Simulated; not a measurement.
Cell and atoms:

```xyz
8
Lattice="11.4474 0.0000 0.0000 0.0000 4.0223 0.0000 0.0000 0.0000 4.4566" Properties=species:S:1:pos:R:3 pbc="T T T"
Sn    7.1149    1.0056    1.6467
Sn    4.3326    3.0167    2.8099
Sn   10.0563    3.0167    3.8750
Sn    1.3912    1.0056    0.5816
S     4.0049    1.0056    0.1008
S     7.4425    3.0167    4.3558
S     1.7188    3.0167    2.3290
S     9.7286    1.0056    2.1275
```

> Work out the structure from the coordinates.

The formula is SnS. Its lattice is primitive orthorhombic, its space group Pnma (No. 62). Counting shared atoms by their share gives 4 Sn, 4 S, or 8 atoms. Each Sn has three S in a trigonal pyramidal arrangement at 2.66 to 2.68 Å. Each S has three Sn in a trigonal pyramidal arrangement at 2.66 to 2.68 Å. The bonds build SnS layers parallel to (100).

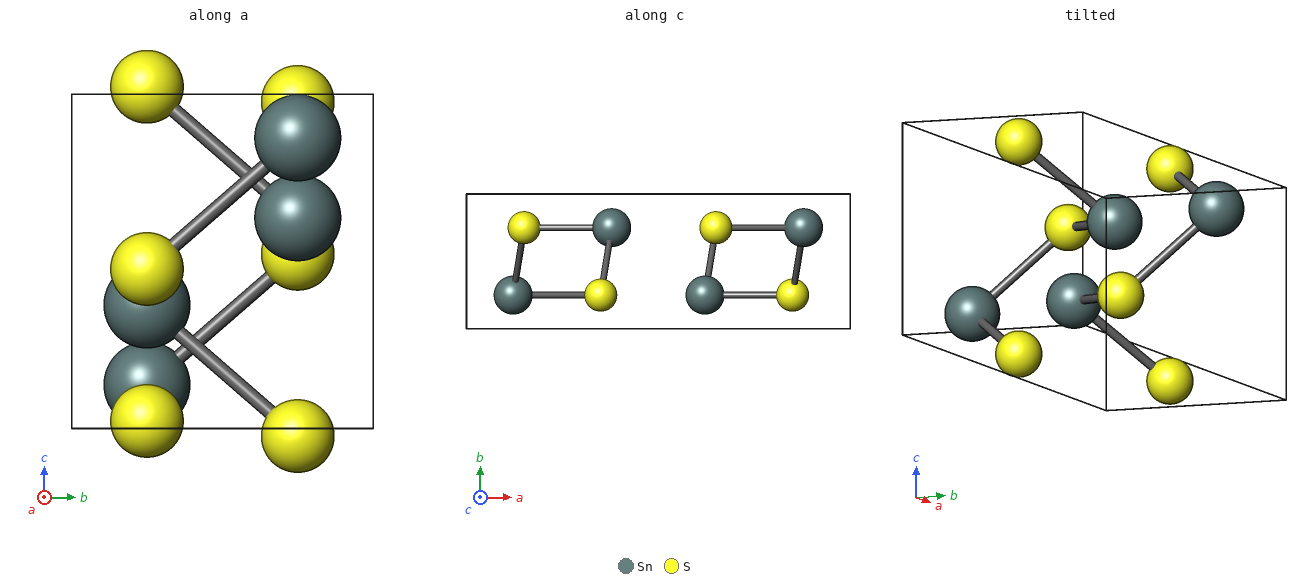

The figure gives a ball-and-stick picture of the atoms, viewed along the a axis, along the c axis and slightly off an axis. Atoms at the boundary of the conventional unit cell (the box) are drawn once for each face, edge or corner they touch. Colours: tin teal, sulfur yellow.

Its origin is a structure listed in the Materials Project. A relaxation with DFT PBE, scalar-relativistic, plane waves, PAW gave the geometry drawn.

A run of the PBE cell relaxation behind this (8 atoms in its input) needed 43 s of wall time on 4 threads of Intel Xeon Platinum 8488C (Sapphire Rapids), with a peak memory of 0.93 GiB. Launch command: `dft run input.yaml --threads 4 --pin off --max-ram 8192MiB --backend cpu --events-out ev --progress --plain --runs-dir out`. The host was shared, so the time is rough. The program was a development build.
